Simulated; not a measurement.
Geometry relaxation of C9F (part 2 of 3)

Continued. System: C9F (slab, 20 atoms in the cell). Method: DFT PBE+D3(BJ), scalar-relativistic, plane waves, PAW, no spin polarisation; cutoff 420 eV, 3×3×1 k-mesh, Gaussian smearing of 0.05 eV. The structure derives from an entry of the Crystallography Open Database. The input holds or restrains some coordinates. It belongs to a series of runs on one base structure; here: 1 F2 a cell, tilted, over a hollow C-C site.

Geometry of the input (Å; fractional positions):
```
7.3951  0.0000  0.0000
-3.6976  6.4044  0.0000
0.0000  0.0000  18.2821
C  0.5556  0.4444  0.4376
C  0.5556  0.7778  0.4376
C  0.5556  0.1111  0.4376
C  0.8889  0.4444  0.4376
C  0.8889  0.7778  0.4376
C  0.8889  0.1111  0.4376
C  0.2222  0.4444  0.4376
C  0.2222  0.7778  0.4376
C  0.2222  0.1111  0.4376
C  0.4444  0.2222  0.4377
C  0.4444  0.5556  0.4377
C  0.4444  0.8889  0.4377
C  0.7778  0.2222  0.4377
C  0.7778  0.5556  0.4377
C  0.7778  0.8889  0.4377
C  0.1111  0.2222  0.4377
C  0.1111  0.5556  0.4377
C  0.1111  0.8889  0.4377
F  0.0000  0.0000  0.5421
F  0.0248  0.1987  0.5575
```

### What the program printed, continued
```
SCF iter   1: F=—  HF=-6130.042133 eV  |F-HF|=—  |Δ(HF+E_count)|=         —  Δρ=1.90e-2  dr2=4.68e-1  ethr=5.53e-4  p=-0.690 e·Å  D=-1.44e-1 V/Å  ΔV_dip=2.63 eV  dr2_dipole=4.07e-3  V_vac-E_F(+/−)=6.84/4.21 eV  ⟨swp⟩=1.0  Hψ=963  notcnv=0  defer=52
efield: sawtooth ramp at fractional position 0.9775 (handed on by an earlier solve), width 0.0400; the density the first Hamiltonian is built on has a dipole p = -0.690 e·Å; the dipole correction subtracts the counter field D = -1.44e-1 V/Å, which shifts the + side's vacuum level by +2.63 eV against the − side's; the planar-averaged density in the ramp window peaks in size at 1.2e-6 e/Å³
preconditioner: auto → LDOS  [metal: Δε(μ)=0.035 eV  Ē_g=13.850 eV  σ=0.050 eV  W_gap=0.35  n_scr=94 (ndim 8)  ℏωp=11.6 eV  f_vac=0.745  D(μ)=16.44/eV (n_scr^D=94)  β→1.0]
SCF iter   2: F=—  HF=-6130.047171 eV  |F-HF|=—  |Δ(HF+E_count)|=   5.04e-3  Δρ=6.52e-3  dr2=2.20e-1  ethr=5.44e-4  p=-0.677 e·Å  D=-1.42e-1 V/Å  ΔV_dip=2.59 eV  dr2_dipole=1.56e-3  V_vac-E_F(+/−)=6.81/4.22 eV  ⟨swp⟩=2.4  Hψ=518  notcnv=0  defer=52
SCF iter   3: F=—  HF=-6129.993697 eV  |F-HF|=—  |Δ(HF+E_count)|=   5.35e-2  Δρ=3.05e-3  dr2=5.31e-2  ethr=2.55e-4  p=-0.684 e·Å  D=-1.43e-1 V/Å  ΔV_dip=2.61 eV  dr2_dipole=2.68e-5  V_vac-E_F(+/−)=6.87/4.26 eV  ⟨swp⟩=2.0  Hψ=619  notcnv=0  defer=54
SCF iter   4: F=—  HF=-6130.012316 eV  |F-HF|=—  |Δ(HF+E_count)|=   1.86e-2  Δρ=2.86e-3  dr2=5.41e-2  ethr=6.17e-5  p=-0.688 e·Å  D=-1.44e-1 V/Å  ΔV_dip=2.63 eV  dr2_dipole=7.41e-5  V_vac-E_F(+/−)=6.89/4.26 eV  ⟨swp⟩=2.0  Hψ=273  notcnv=0  defer=54
SCF iter   5: F=—  HF=-6130.014312 eV  |F-HF|=—  |Δ(HF+E_count)|=   2.00e-3  Δρ=2.59e-3  dr2=4.51e-2  ethr=6.17e-5  p=-0.695 e·Å  D=-1.45e-1 V/Å  ΔV_dip=2.65 eV  dr2_dipole=1.24e-4  V_vac-E_F(+/−)=6.91/4.25 eV  ⟨swp⟩=1.2  Hψ=259  notcnv=0  defer=54
SCF iter   6: F=—  HF=-6130.023548 eV  |F-HF|=—  |Δ(HF+E_count)|=   9.24e-3  Δρ=2.08e-3  dr2=3.72e-2  ethr=5.25e-5  p=-0.688 e·Å  D=-1.44e-1 V/Å  ΔV_dip=2.63 eV  dr2_dipole=2.66e-5  V_vac-E_F(+/−)=6.94/4.31 eV  ⟨swp⟩=2.0  Hψ=403  notcnv=0  defer=54
SCF iter   7: F=—  HF=-6130.026619 eV  |F-HF|=—  |Δ(HF+E_count)|=   3.07e-3  Δρ=1.20e-3  dr2=1.16e-2  ethr=4.33e-5  p=-0.697 e·Å  D=-1.46e-1 V/Å  ΔV_dip=2.66 eV  dr2_dipole=4.23e-6  V_vac-E_F(+/−)=6.97/4.31 eV  ⟨swp⟩=2.0  Hψ=454  notcnv=0  defer=54
SCF iter   8: F=—  HF=-6130.031146 eV  |F-HF|=—  |Δ(HF+E_count)|=   4.53e-3  Δρ=7.56e-4  dr2=4.94e-3  ethr=1.35e-5  p=-0.699 e·Å  D=-1.46e-1 V/Å  ΔV_dip=2.67 eV  dr2_dipole=3.48e-6  V_vac-E_F(+/−)=6.98/4.30 eV  ⟨swp⟩=2.2  Hψ=421  notcnv=0  defer=54
SCF iter   9: F=—  HF=-6130.032053 eV  |F-HF|=—  |Δ(HF+E_count)|=   9.07e-4  Δρ=4.46e-4  dr2=1.61e-3  ethr=5.75e-6  p=-0.691 e·Å  D=-1.44e-1 V/Å  ΔV_dip=2.64 eV  dr2_dipole=2.63e-5  V_vac-E_F(+/−)=6.96/4.32 eV  ⟨swp⟩=2.0  Hψ=441  notcnv=0  defer=54
SCF iter  10: F=—  HF=-6130.032013 eV  |F-HF|=—  |Δ(HF+E_count)|=   3.96e-5  Δρ=2.27e-4  dr2=5.15e-4  ethr=1.87e-6  p=-0.687 e·Å  D=-1.44e-1 V/Å  ΔV_dip=2.63 eV  dr2_dipole=3.21e-5  V_vac-E_F(+/−)=6.93/4.31 eV  ⟨swp⟩=2.4  Hψ=415  notcnv=0  defer=54
SCF iter  11: F=—  HF=-6130.032111 eV  |F-HF|=—  |Δ(HF+E_count)|=   9.77e-5  Δρ=1.40e-4  dr2=1.41e-4  ethr=5.99e-7  p=-0.689 e·Å  D=-1.44e-1 V/Å  ΔV_dip=2.63 eV  dr2_dipole=4.07e-6  V_vac-E_F(+/−)=6.92/4.29 eV  ⟨swp⟩=2.0  Hψ=437  notcnv=0  defer=54
SCF iter  12: F=—  HF=-6130.032619 eV  |F-HF|=—  |Δ(HF+E_count)|=   5.08e-4  Δρ=4.14e-5  dr2=7.39e-6  ethr=1.64e-7  p=-0.689 e·Å  D=-1.44e-1 V/Å  ΔV_dip=2.63 eV  dr2_dipole=1.41e-7  V_vac-E_F(+/−)=6.92/4.29 eV  ⟨swp⟩=2.0  Hψ=384  notcnv=0  defer=54
SCF iter  13: F=—  HF=-6130.032371 eV  |F-HF|=—  |Δ(HF+E_count)|=   2.47e-4  Δρ=1.42e-5  dr2=1.91e-6  ethr=8.59e-9  p=-0.689 e·Å  D=-1.44e-1 V/Å  ΔV_dip=2.63 eV  dr2_dipole=1.21e-8  V_vac-E_F(+/−)=6.92/4.29 eV  ⟨swp⟩=2.0  Hψ=533  notcnv=0  defer=53
SCF iter  14: F=—  HF=-6130.032383 eV  |F-HF|=—  |Δ(HF+E_count)|=   1.14e-5  Δρ=6.21e-6  dr2=2.72e-7  ethr=2.22e-9  p=-0.690 e·Å  D=-1.44e-1 V/Å  ΔV_dip=2.63 eV  dr2_dipole=1.92e-10  V_vac-E_F(+/−)=6.92/4.28 eV  ⟨swp⟩=2.0  Hψ=427  notcnv=0  defer=53
SCF iter  15: F=-6130.032389 eV  HF=-6130.032388 eV  |F-HF|=1.01e-6  |Δ(HF+E_count)|=   5.08e-6  Δρ=2.48e-6  dr2=5.32e-8  ethr=1.16e-10  p=-0.690 e·Å  D=-1.44e-1 V/Å  ΔV_dip=2.63 eV  dr2_dipole=2.10e-11  V_vac-E_F(+/−)=6.92/4.28 eV  ⟨swp⟩=23.2  Hψ=2785  notcnv=0
SCF 9 converged in 15 iterations: F = -6130.032389 eV  dr2 = 5.32e-8
relax step   9: F+E_penalty+E_count = -6130.03238886 eV  Δ(F+E_penalty+E_count) = -6.714e-4 eV  max|allowed force component| = 1.666e-2 eV/Å  Δτ_max = 0.1260 Å  (15 SCF iters, accepted)
```

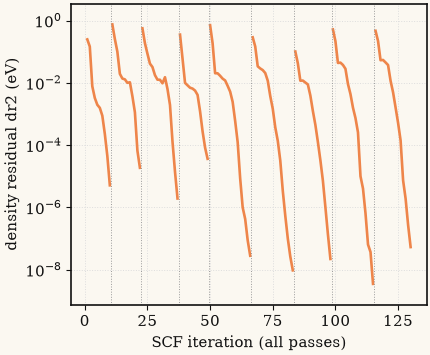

Fig. 1: Convergence of the self-consistent field: density residual dr2 against the SCF iteration. The dotted lines part the SCF passes of the relaxation: geometry steps, rejected trials and re-solves on a re-selected basis. The 9 passes take 10 to 17 iterations each, 130 in all.

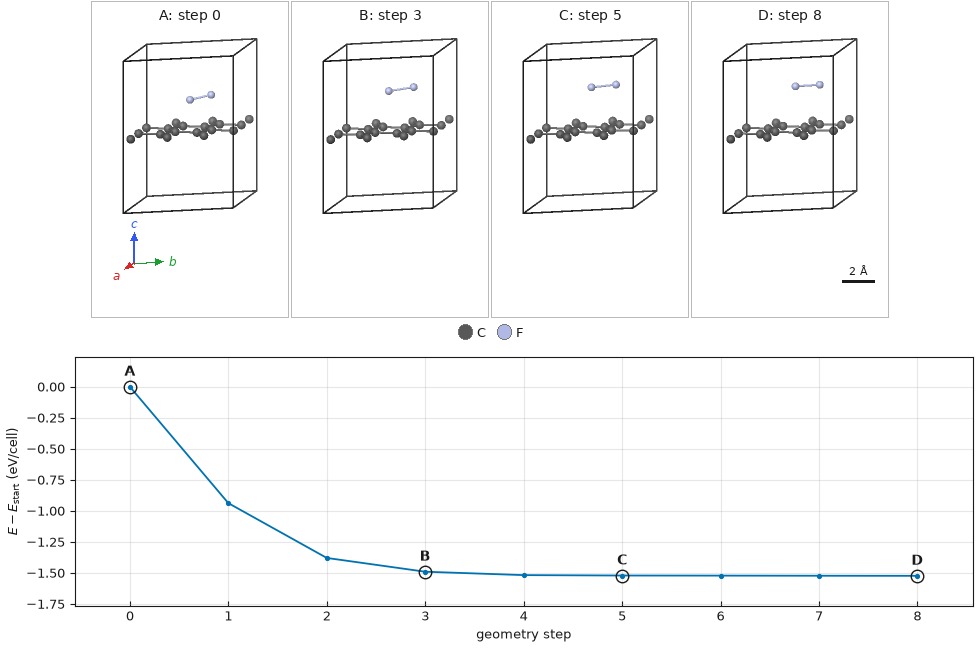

Fig. 2: Frames of the restrained relaxation (ball-and-stick view of the cell of the calculation, with the vacuum cut short (origin shifted), seen slightly off an axis) above the curves, on which the letters mark them (the first geometry is step 0 here and step 1 in the log).

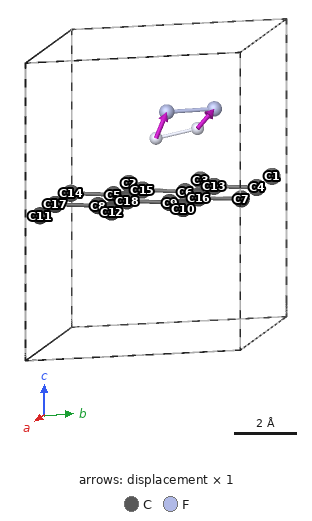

Fig. 3: Start (faint) and end (solid) with the displacements as pink arrows, at true length (ball-and-stick view of the cell of the calculation, with the vacuum cut short (origin shifted), seen slightly off an axis). After 8 geometry steps the energy has fallen by 1.523 eV per cell of the calculation. Largest force component: 3.8 eV/Å at the start, 0.017 eV/Å at the end. The atom that moves furthest is F19 (0.93 Å). Largest moves by element: F 0.93 Å, C 0.02 Å. The lattice vectors keep their values. Among the contacts that change: F19–F20 1.415 → 1.638 Å. (Atoms are counted from 1 in the order of the input.)

```
WARN: The output density's exchange-correlation potential varies sharply where the density is thin. Do not read a vacuum level from v_tot or v_xc, or from such a field of the output density. On a cell that repeats whose density bears no net charge and no dipole along the vacuum's axis use v_es (v_loc + v_h of the components); under efield.dipole_correction with no amplitude use v_es + v_field, which holds any external_charges[].barrier, or the levels of the report's work_function block, which leave it out; under a non-zero efield.amplitude the vacuum is tilted and has no level; on a cell that repeats and bears such a dipole with no correction it is tilted too, and efield.dipole_correction with no amplitude gives each side of its ramp a level where efield: is served; in a cell that repeats whose density bears a net charge (total_charge, or a fill off its count) it is curved and has none; of a slab under crystal.periodic whose density bears no net charge use v_es, which has a level on each side, short of where the two are joined; of another it falls or rises all the way out and has none; of a slab beside external_charges read slab_vacuum_level instead, which it has where they leave it neutral. The grid or the basis barely resolves most such structure, and the values can differ between equally converged runs; as a rule a tighter scf.convergence.dr2_threshold does not remove it. Where the density itself ripples (under the LDA too) a higher basis.ecutwfc lessens it. The files hold the spikes' plane waves up to the density's cutoff. Files: v_tot_of_output_density and the like, and their columns of v_z.tsv (output.write_potential); v_xc_of_output_density and the like, and their columns of v_comp_z.tsv (output.write_potential_components). Measured: with its Gaussian average of σ = 0.25 Å subtracted twice, the exchange-correlation potential is over 0.1 eV at 233 of the grid points where the equally averaged density (valence and model cores) is under 1e-3 e/Å³, and 0.375 eV at the most among them, at an averaged density of 2.0e-4 e/Å³. The input density's (outcome.potential() and, of a run that writes arrays, v_tot and v_xc) is over 0.1 eV, so measured, at 5610 points of its own thin density, 0.366 eV at the most. See output.write_potential in the manual, Limitations
SCF converged after 15 iterations
Free energy (F): -6130.032389 eV
Harris-Foulkes:  -6130.032388 eV  (|F-HF|=1.01e-6)
Internal energy: -6130.011799 eV  (E = F + TS)
E sigma→0 (E₀):  -6130.022094 eV
Entropy (-TS):   -0.020590 eV (-1.029 meV/atom)
Fermi energy:    -3.211048 eV
Dipole field:    D = -0.144094 V/Å  (p = -0.689502 e·Å, saw-weighted, corrected)
Work function:   Φ+ = 6.9192 eV   Φ− = 4.2848 eV
Levels:          The Fermi level and band energies are counted from a zero that moves with the ramp; work functions are not
--- Per-component energies (eV) ---
  E_band       = -1051.004587
  E_kinetic    = 2035.192832
  E_local      = -32560.896954  (includes V_loc(G=0)·N_el)
  E_nonlocal   = 638.728691
  E_hartree    = 15181.030619
  E_xc         = -1018.503418
  E_vxc        = -1267.322437  (∫ρ·V_xc dr)
  E_paw        = -2186.298573  (= ΣΔE_a)
  E_vpaw       = -250.882266  (= ΣTr[D̂ρ^β])
  E_aug_tail   = 0.004186  (compensation charges beyond the density's cutoff)
  E_efield     = 0.049677  (sawtooth field / dipole correction)
  E_vefield    = -7.884745  (∫n·V_field dr)
  E_ewald      = 11782.386480
  E_disp       = -1.705338  (pairwise vdW)
  E_smearing   = -0.020590  (= −TS)
  E_closure    = -0.000000  (closes the sum)
  Σ components = -6130.032389   (vs F -6130.032389, Δ=0.00e0)
--- Forces (eV/Å), atoms counted from 1 ---
  atom   1  C     -0.00056666     0.00125749     0.01240382
  atom   2  C      0.00821335     0.00053972    -0.00170626
  atom   3  C      0.00145908     0.00048642    -0.00411429
  atom   4  C      0.00165799    -0.00398385    -0.00494971
  atom   5  C     -0.00306804     0.00389420    -0.00511529
  atom   6  C      0.00258166     0.00204772    -0.00096813
  atom   7  C     -0.00276065    -0.01050992     0.00120540
  atom   8  C     -0.01148087     0.00470009    -0.00258136
  atom   9  C     -0.00474081    -0.00555022     0.00035118
  atom  10  C     -0.00359122    -0.00916296     0.01282902
  atom  11  C     -0.00819500     0.00270614     0.00916776
  atom  12  C      0.00056943    -0.00285360    -0.00424261
  atom  13  C      0.00599784    -0.00282648    -0.00156953
  atom  14  C      0.00458051     0.01493327     0.01553969
  atom  15  C      0.00384248     0.00036195     0.00038308
  atom  16  C      0.00298140    -0.00073355     0.00279981
  atom  17  C      0.00743856     0.00182307    -0.00879039
  atom  18  C     -0.00418416     0.00229993    -0.00684640
  atom  19  F     -0.01010697     0.01666418    -0.00323284
  atom  20  F      0.00935357    -0.01609241    -0.01044233
  max |Σ_I F_I| component: 1.21e-4 eV/Å
--- Band table (eV; the first three rows and the last of 5) ---
  k-point 0: bands = ["-26.7037", "-23.6450", "-22.6568", "-20.0990", "-20.0902", "-20.0845", "-20.0706", "-20.0641", "-20.0533", "-15.7491", "-15.7484", "-15.7434", "-15.7405", "-13.7153", "-13.7109", "-12.7908", "-12.7883", "-12.7854", "-12.7831", "-12.7810", "-12.7783", "-10.6958", "-9.1802", "-8.9563", "-8.9548", "-8.9542", "-8.9458", "-8.9396", "-8.9381", "-7.8537", "-7.7391", "-7.7288", "-7.7058", "-7.7039", "-7.6979", "-6.9225", "-6.7665", "-6.2026", "-6.1977", "-5.0884", "-5.0833", "-3.1956", "-3.0777", "-3.0689", "-3.0633", "-3.0591", "0.4237", "1.7987", "1.8126", "1.8316", "1.8353", "1.8446", "1.8523", "1.9156", "2.5181", "3.9262", "3.9319", "3.9409", "3.9881", "3.9949", "4.0172", "4.1143", "4.2294"]
  k-point 1: bands = ["-26.7037", "-23.6452", "-22.3659", "-21.4990", "-20.6448", "-20.6399", "-18.9719", "-18.9683", "-18.1762", "-17.4010", "-17.3982", "-15.5230", "-14.9406", "-14.9372", "-14.0708", "-14.0670", "-12.3048", "-12.3014", "-11.3175", "-11.3128", "-10.3495", "-10.1789", "-10.1772", "-9.8588", "-9.5132", "-9.3311", "-9.2978", "-9.2942", "-9.1765", "-8.3685", "-8.3351", "-7.9278", "-7.3134", "-7.0457", "-6.9616", "-6.7737", "-6.4867", "-6.4064", "-5.8574", "-5.1238", "-5.0973", "-4.8391", "-4.8264", "-3.1856", "-1.3656", "-1.3624", "-0.8331", "0.2454", "0.2493", "0.8219", "2.0039", "2.3108", "2.9099", "3.0428", "3.0467", "3.2168", "3.2269", "3.5323", "4.0927", "4.3001", "4.4739", "4.5670", "4.6976"]
  k-point 2: bands = ["-26.7037", "-23.6450", "-22.3661", "-21.4992", "-20.6447", "-20.6396", "-18.9725", "-18.9675", "-18.1762", "-17.4017", "-17.3976", "-15.5244", "-14.9398", "-14.9374", "-14.0699", "-14.0670", "-12.3054", "-12.3012", "-11.3157", "-11.3116", "-10.3513", "-10.1796", "-10.1774", "-9.8607", "-9.5116", "-9.3521", "-9.2998", "-9.2957", "-9.1597", "-8.3546", "-8.3244", "-7.9254", "-7.3166", "-7.0660", "-6.9637", "-6.7708", "-6.5164", "-6.4087", "-5.8197", "-5.1518", "-5.0752", "-4.8556", "-4.8076", "-3.1696", "-1.3660", "-1.3629", "-0.8395", "0.2454", "0.2512", "0.8209", "2.0001", "2.3137", "2.9118", "3.0449", "3.0474", "3.2060", "3.2278", "3.5447", "4.1019", "4.3007", "4.4775", "4.5648", "4.7182"]
```

Time and hardware: the PBE+D3(BJ) relaxation behind this (20 atoms in its input) took 4.8 min (wall time) on 2 threads of Arm Neoverse V1, with a peak memory of 1.1 GiB. Launch command: `dft run input.yaml --threads 2 --pin off --max-ram 6144MiB --backend cpu --events-out ev --progress --plain --runs-dir out`. The host was shared, and the program was a development build.
